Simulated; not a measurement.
**What a change does: single-point calculation on Ge**

System: Ge (1 atom in the cell).
Method of run A: DFT r2SCAN, scalar-relativistic, plane waves, PAW, no spin polarisation.

The structure derives from a Materials Project entry. Text and figures count atoms from 1; the logs count them from 0 in places.

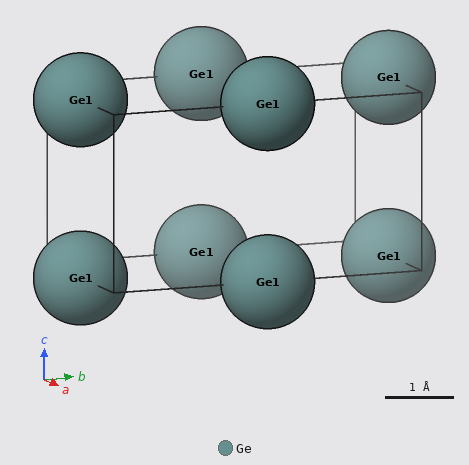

Figure 1. The input geometry (spheres-only view of the cell 2 times as large as that of the calculation, set on its symmetry axes, seen slightly off an axis; atoms are numbered from 1 in the order of the input). An atom can appear more than once, as a periodic image.

The input, run A:
```yaml
crystal:
  lattice:
    - [1.32729155, -2.4704902, 0.0]
    - [1.32729155, 2.4704902, 0.0]
    - [0.0, 0.0, 2.698231]
  atoms:
    - { symbol: Ge, position: [0.5, 0.5, 0.0] }
basis:
  ecutwfc: 500
kpoints:
  mp_grid: { grid: [20, 20, 18] }
hamiltonian:
  xc: r2scan
scf:
  occupations: { method: gaussian, width: 0.15 }
output:
  forces: true
  stress: true
  eigenvalues: true
```

Launched with:
```bash
dft run input.yaml --threads 1 --pin off --max-ram 2560MiB --backend cpu --events-out ev --progress --plain --runs-dir out
```

Hardware: 1 thread of Intel Xeon (Sapphire Rapids), 192 GiB of memory available, shared host.

Output, shortened to warnings, some set-up lines, iterations and results (run A):
```
Basis set: ecut = 500 eV, 425 PW (Γ), exchange–correlation on 96×96×80 points (64 copies of the dense FFT grid, shifted against one another)
Symmetry: 8 space group operations
k-points: 1110 of 7200
Initial density: superposition of atomic densities (neutral atoms: chi_scale 0, normalization atom), corrected by the library's trained network
[...]
SCF iter   1: F=—  HF=-4302.461932 eV  |F-HF|=—  |Δ(HF+E_count)|=         —  Δρ=6.54e-3  dr2=2.82e-3  dr2_τ=1.11e-3  ethr=1.77e-3  ⟨swp⟩=5.1  Hψ=67999  notcnv=0
SCF iter   2: F=—  HF=-4302.477226 eV  |F-HF|=—  |Δ(HF+E_count)|=   1.53e-2  Δρ=2.60e-3  dr2=6.67e-4  dr2_τ=1.06e-5  ethr=2.02e-5  ⟨swp⟩=2.0  Hψ=33155  notcnv=0  defer=145
SCF iter   3: F=—  HF=-4302.477461 eV  |F-HF|=—  |Δ(HF+E_count)|=   2.35e-4  Δρ=1.23e-3  dr2=1.42e-4  dr2_τ=1.76e-6  ethr=4.77e-6  ⟨swp⟩=1.1  Hψ=12473  notcnv=0  defer=145
SCF iter   4: F=—  HF=-4302.477514 eV  |F-HF|=—  |Δ(HF+E_count)|=   5.33e-5  Δρ=5.19e-4  dr2=2.86e-5  dr2_τ=2.73e-7  ethr=1.02e-6  ⟨swp⟩=1.0  Hψ=12124  notcnv=0  defer=145
SCF iter   5: F=—  HF=-4302.477520 eV  |F-HF|=—  |Δ(HF+E_count)|=   5.61e-6  Δρ=1.01e-4  dr2=1.10e-6  dr2_τ=1.12e-8  ethr=2.04e-7  ⟨swp⟩=1.8  Hψ=13734  notcnv=0  defer=145
SCF iter   6: F=-4302.477520 eV  HF=-4302.477520 eV  |F-HF|=1.16e-9  |Δ(HF+E_count)|=   2.03e-7  Δρ=1.14e-5  dr2=1.41e-8  dr2_τ=1.42e-10  ethr=7.14e-10  ⟨swp⟩=3.5  Hψ=45551  …
SCF 1 converged in 6 iterations: F = -4302.477520 eV  dr2 = 1.41e-8
SCF converged after 6 iterations
Free energy (F): -4302.477520 eV
Harris-Foulkes:  -4302.477520 eV  (|F-HF|=1.16e-9)
Internal energy: -4302.473417 eV  (E = F + TS)
E sigma→0 (E₀):  -4302.475469 eV
Entropy (-TS):   -0.004103 eV (-4.103 meV/atom)
Fermi energy:    11.850039 eV
--- Per-component energies (eV) ---
  E_band       = -111.096344
  E_kinetic    = 111.331645
  E_local      = -2110.771499  (includes V_loc(G=0)·N_el)
  E_nonlocal   = 418.052172
  E_hartree    = 928.235315
  E_xc         = -69.556098
  E_vxc        = -68.697277  (∫ρ·V_xc dr)
  E_paw        = -2031.890964  (= ΣΔE_a)
  E_vpaw       = -321.407401  (= ΣTr[D̂ρ^β])
  E_aug_tail   = 0.000016  (compensation charges beyond the density's cutoff)
  E_vtau       = 3.929231  (kinetic-family band-sum trace: ∫τ·v_τ [+ j·A + Jᵃ·Aᵃ] dr)
  E_ewald      = -1546.788238
  E_core_change = -1.085766  (= ΣΔE_core)
  E_smearing   = -0.004103  (= −TS)
  E_closure    = -0.000000  (closes the sum)
  Σ components = -4302.477520   (vs F -4302.477520, Δ=0.00e0)
--- Forces (eV/Å), atoms counted from 1 ---
  atom   1  Ge     0.00000000     0.00000000    -0.00000000
  max |Σ_I F_I| component: 7.89e-30 eV/Å
--- Stress (GPa, compression-positive) ---
       10.995594      -0.000000       0.000000
       -0.000000       7.397036      -0.000000
        0.000000      -0.000000      -2.347854
  P = ⅓ Tr σ = 5.3483 GPa (53.483 kbar)
```

Run B used a changed input.

The two runs side by side:

```csv
quantity,run A,run B
outcome,converged,converged
free energy per atom (eV),−4302.4775,−4302.4652
"energy per atom, smearing taken to zero (eV)",−4302.4755,−4302.4632
gap on the mesh (eV),0.00,0.00
pressure (GPa),5.35,3.54
volume per atom (Å³),17.70,18.14
largest force (eV/Å),0.000,0.000
SCF iterations,6,6
irreducible k-points,1110,1110
plane waves at Γ,425,451
wall time (shared host),21 s,24 s
```

What was changed in the input?

The change (lines with − go, lines with + come):
```diff
-    - [0.0, 0.0, 2.698231]
+    - [0.0, 0.0, 2.765686775]
```

With the same functional and potentials, run B lies 12.3 meV per atom higher. The pressure goes from 5.35 to 3.54 GPa. The volume per atom goes from 17.70 to 18.14 Å³. The number of SCF iterations is the same. The plane waves at Γ go from 425 to 451.

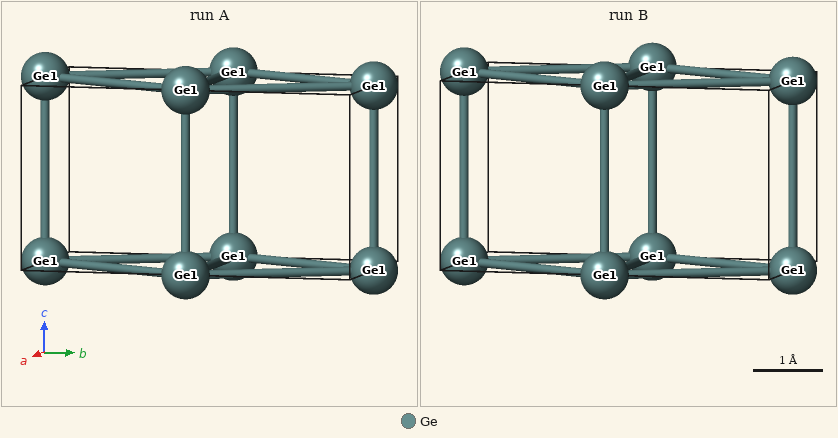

Figure 2. The two input geometries at one scale (ball-and-stick view of the cell 2 times as large as that of the calculation, set on its symmetry axes, seen slightly off an axis). No atom moves by more than 0.005 Å relative to the cell. The drawn cell changes as follows: a stays at 2.655 Å, b stays at 4.941 Å, c 2.698 → 2.766 Å (+2.5 %); the volume changes by +2.5 %. Among the contacts that change: Ge1–Ge1 2.698 → 2.766 Å.

Output, shortened to warnings, some set-up lines, iterations and results (run B):
```
Basis set: ecut = 500 eV, 451 PW (Γ), exchange–correlation on 96×96×96 points (64 copies of the dense FFT grid, shifted against one another)
Symmetry: 8 space group operations
k-points: 1110 of 7200
Initial density: superposition of atomic densities (neutral atoms: chi_scale 0, normalization atom), corrected by the library's trained network
[...]
SCF iter   1: F=—  HF=-4302.451882 eV  |F-HF|=—  |Δ(HF+E_count)|=         —  Δρ=6.54e-3  dr2=2.88e-3  dr2_τ=9.43e-4  ethr=1.77e-3  ⟨swp⟩=5.1  Hψ=67948  notcnv=0
SCF iter   2: F=—  HF=-4302.464987 eV  |F-HF|=—  |Δ(HF+E_count)|=   1.31e-2  Δρ=2.55e-3  dr2=6.38e-4  dr2_τ=1.02e-5  ethr=2.05e-5  ⟨swp⟩=2.0  Hψ=33152  notcnv=0  defer=148
SCF iter   3: F=—  HF=-4302.465184 eV  |F-HF|=—  |Δ(HF+E_count)|=   1.97e-4  Δρ=1.19e-3  dr2=1.33e-4  dr2_τ=1.71e-6  ethr=4.55e-6  ⟨swp⟩=1.1  Hψ=12344  notcnv=0  defer=148
SCF iter   4: F=—  HF=-4302.465229 eV  |F-HF|=—  |Δ(HF+E_count)|=   4.51e-5  Δρ=3.54e-4  dr2=1.31e-5  dr2_τ=1.42e-7  ethr=9.52e-7  ⟨swp⟩=1.2  Hψ=12541  notcnv=0  defer=148
SCF iter   5: F=—  HF=-4302.465232 eV  |F-HF|=—  |Δ(HF+E_count)|=   2.74e-6  Δρ=4.48e-5  dr2=2.18e-7  dr2_τ=2.73e-9  ethr=9.39e-8  ⟨swp⟩=1.8  Hψ=13641  notcnv=0  defer=148
SCF iter   6: F=-4302.465232 eV  HF=-4302.465232 eV  |F-HF|=2.87e-10  |Δ(HF+E_count)|=   4.78e-8  Δρ=3.42e-6  dr2=1.32e-9  dr2_τ=1.77e-11  ethr=7.14e-10  ⟨swp⟩=5.4  Hψ=52061  …
SCF 1 converged in 6 iterations: F = -4302.465232 eV  dr2 = 1.32e-9
SCF converged after 6 iterations
Free energy (F): -4302.465232 eV
Harris-Foulkes:  -4302.465232 eV  (|F-HF|=2.87e-10)
Internal energy: -4302.461171 eV  (E = F + TS)
E sigma→0 (E₀):  -4302.463201 eV
Entropy (-TS):   -0.004061 eV (-4.061 meV/atom)
Fermi energy:    11.445338 eV
--- Per-component energies (eV) ---
  E_band       = -116.255143
  E_kinetic    = 110.975980
  E_local      = -2133.911586  (includes V_loc(G=0)·N_el)
  E_nonlocal   = 417.858472
  E_hartree    = 937.240060
  E_xc         = -69.383435
  E_vxc        = -68.466149  (∫ρ·V_xc dr)
  E_paw        = -2031.735723  (= ΣΔE_a)
  E_vpaw       = -321.120983  (= ΣTr[D̂ρ^β])
  E_aug_tail   = 0.000018  (compensation charges beyond the density's cutoff)
  E_vtau       = 3.929719  (kinetic-family band-sum trace: ∫τ·v_τ [+ j·A + Jᵃ·Aᵃ] dr)
  E_ewald      = -1532.419190
  E_core_change = -1.085766  (= ΣΔE_core)
  E_smearing   = -0.004061  (= −TS)
  E_closure    = 0.000000  (closes the sum)
  Σ components = -4302.465232   (vs F -4302.465232, Δ=0.00e0)
--- Forces (eV/Å), atoms counted from 1 ---
  atom   1  Ge     0.00000000     0.00000000     0.00000000
  max |Σ_I F_I| component: 6.31e-30 eV/Å
--- Stress (GPa, compression-positive) ---
       10.311116       0.000000       0.000000
        0.000000       6.705066       0.000000
        0.000000       0.000000      -6.383914
  P = ⅓ Tr σ = 3.5441 GPa (35.441 kbar)
```
